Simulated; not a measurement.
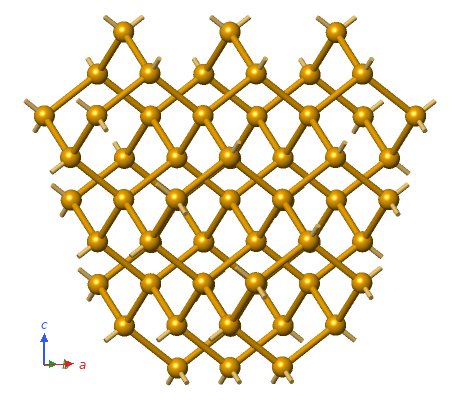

The net above was derived from one of the structures below (computed or model cells, partly hypothetical) by pruning terminal atoms and folding two-connected atoms into edges (only the bonds listed count; of a layer or chain structure one layer or chain is shown).

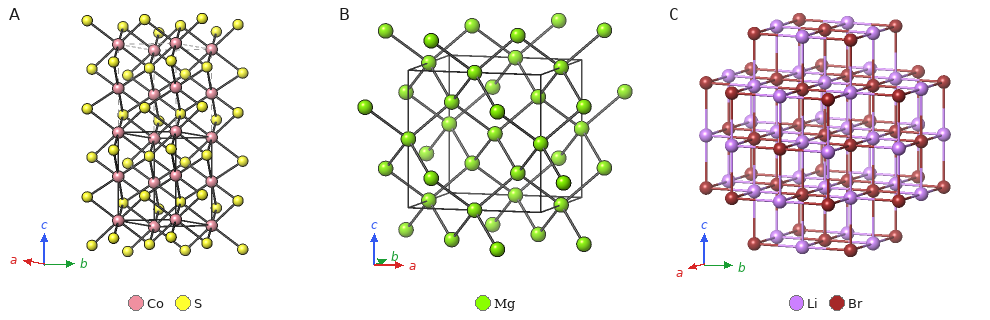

A: CoS (bonds: Co–S below 2.6 Å)
B: Mg (bonds: Mg–Mg below 3.3 Å)
C: LiBr (bonds: Br–Li below 3.1 Å)
All are geometries used in or obtained from electronic-structure calculations.

Which structure gives this net?

Answer. B, Mg: a uninodal 4-connected, three-periodic net; Mg is a 4-connected node. It is the dia net, known from diamond, zinc blende and cristobalite. The others give a binodal (6,6)-connected, three-periodic net (A) and a uninodal 6-connected, three-periodic net (C).

Time and hardware: 3 timed runs behind this (inputs of 2 to 4 atoms) took 4.4 to 49 s of wall time each, on one thread of Arm Neoverse V2 (where recorded). Some hosts were shared, and the program was a development build.
